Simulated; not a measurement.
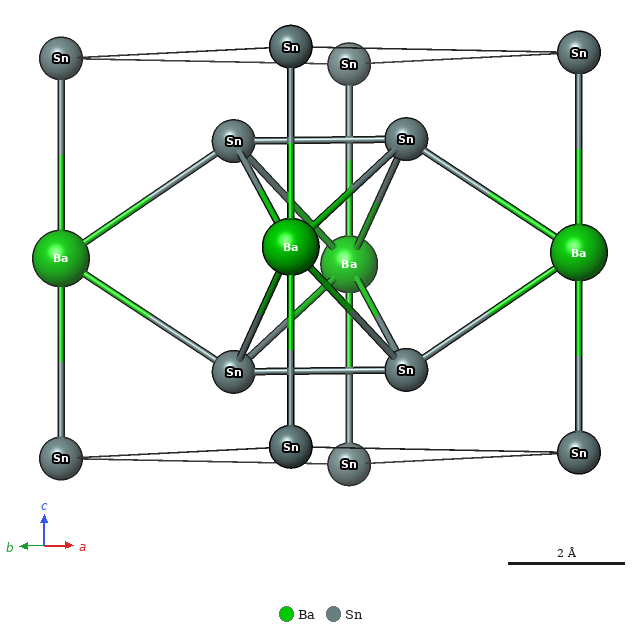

Normal modes of a crystal of BaSn5, space group P6/mmm (No. 191), at the zone centre. Style: ball-and-stick. Shown: the cell of the calculation, from a free direction.

Computed with DFT LDA, scalar-relativistic, plane waves, PAW.

The input:
```yaml
crystal:
  lattice:
    - [5.2920793101, 0.0, 0.0]
    - [-2.6460396551, 4.5830751214, 0.0]
    - [0.0, 0.0, 6.9600946599]
  atoms:
    - { symbol: Ba, position: [0.0, 0.0, 0.5] }
    - { symbol: Sn, position: [0.6666666667, 0.3333333333, 0.7884089633] }
    - { symbol: Sn, position: [0.0, 0.0, 0.0] }
    - { symbol: Sn, position: [0.6666666667, 0.3333333333, 0.2115910367] }
    - { symbol: Sn, position: [0.3333333333, 0.6666666667, 0.2115910367] }
    - { symbol: Sn, position: [0.3333333333, 0.6666666667, 0.7884089633] }
basis:
  ecutwfc: 420
kpoints:
  mp_grid: { grid: [12, 12, 6] }
hamiltonian:
  xc: lda
scf:
  occupations: { method: fermi_dirac, width: 0.15 }
output:
  eigenvalues: true
phonons:
  method: dfpt
  eigenvectors: true
```

Launched with:
```bash
dft run input.yaml --threads 2 --pin off --max-ram 6144MiB --backend cpu --events-out ev --progress --plain --runs-dir out
```

The frequencies depend somewhat on the k-mesh and the smearing.

Q: Give the spectrum at this point.

A: The calculation's cell holds 6 atoms, so there are 15 optical modes, in 10 levels. The optical modes span B₁g + E₁g + 2E₁u + 2A₂u + B₂u + E₂u + A₁g + E₂g. No level is unstable.

```
level  symmetry  frequency (cm⁻¹)         activity
    1       B₁g                39           silent
    2       E₁g                60     Raman-active
    3       E₁u                62  infrared-active
    4       E₁u                83  infrared-active
    5       A₂u                85  infrared-active
    6       B₂u               114           silent
    7       E₂u               119           silent
    8       A₂u               126  infrared-active
    9       A₁g               129     Raman-active
   10       E₂g               129     Raman-active
```

In this calculation the crystal has no gap, so free carriers would screen its infrared response.

The modes drawn as arrows (one member of each degenerate set), 6 of the levels:

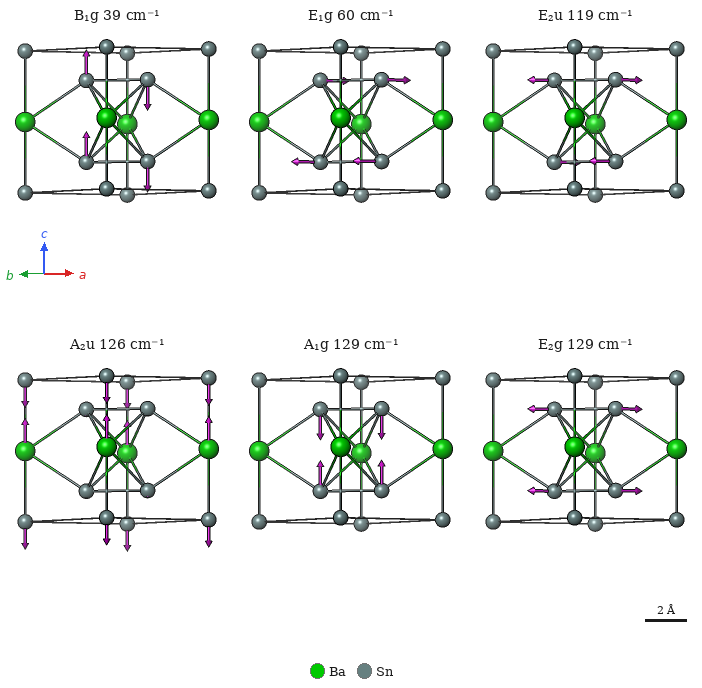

Timing: the LDA phonon run behind this took 25 min on 2 threads of Intel Xeon Platinum 8375C (Ice Lake), with a peak memory of 4.8 GiB. The host was shared, and the program was a development build.
